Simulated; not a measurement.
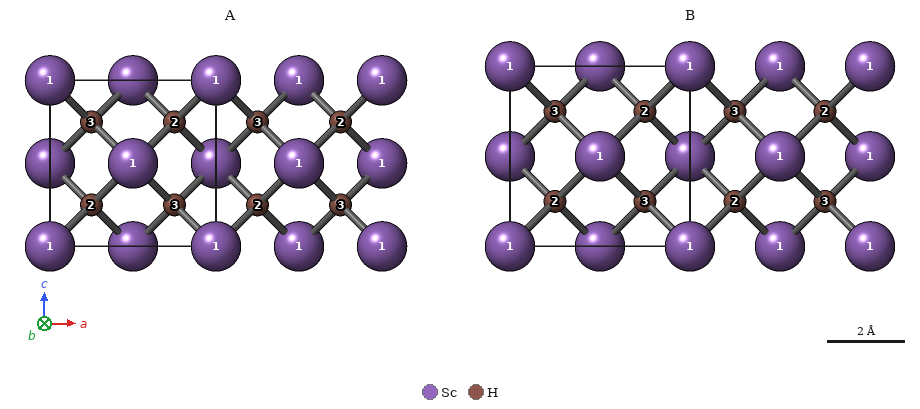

Two geometries of crystalline ScH2 (a generated structure, set up in Fm-3m) (coarse preliminary run), drawn at one scale. One is the start of a relaxation, the other its converged end. A ball-and-stick model of the conventional cell (4 times the calculation's cell), repeated 2 × 1 × 1 with one cell outlined, seen along the b axis. Lengths and directions refer to the drawn axes.

The calculation used DFT PBEsol, scalar-relativistic, plane waves, PAW. Set-up: plane-wave cutoff 420 eV; k-point mesh 8 × 8 × 8; occupations gaussian; smearing width 0.1 eV; no spin polarisation; cell and atoms relaxed; force threshold 0.05 eV/Å; at most 60 steps.

> Which geometry has the lower energy?

Structure B is the relaxed one. Case: V → Sc on all its sites, cell and atoms relaxed. No atom moves by more than 0.005 Å relative to the cell. The volume changes by +27.5 %, with a = b = c 4.358 → 4.726 Å (+8.4 %). Some distances before and after: Sc1–Sc1 3.082 → 3.342 Å, Sc1–H2 1.887 → 2.046 Å. The space group stays Fm-3m (No. 225). After 4 accepted moves (6 points after the start) the energy has fallen by 193 meV per atom. All forces vanish by symmetry, so only the cell relaxes. The pressure goes from 39.53 to 0.02 GPa. At 2 points the geometry stayed and the basis and grid were re-selected for the new cell (energy shift of 3.5 meV per atom at most each time).

Timing: the PBEsol cell relaxation behind this (3 atoms in its input) took 5.7 s on one thread of Arm Neoverse V1, with a peak memory of 0.28 GiB. Launch command: `dft run input.yaml --threads 1 --pin off --max-ram 2560MiB --backend cpu --events-out ev --progress --plain --runs-dir out`. The host was shared, and the program was a development build.
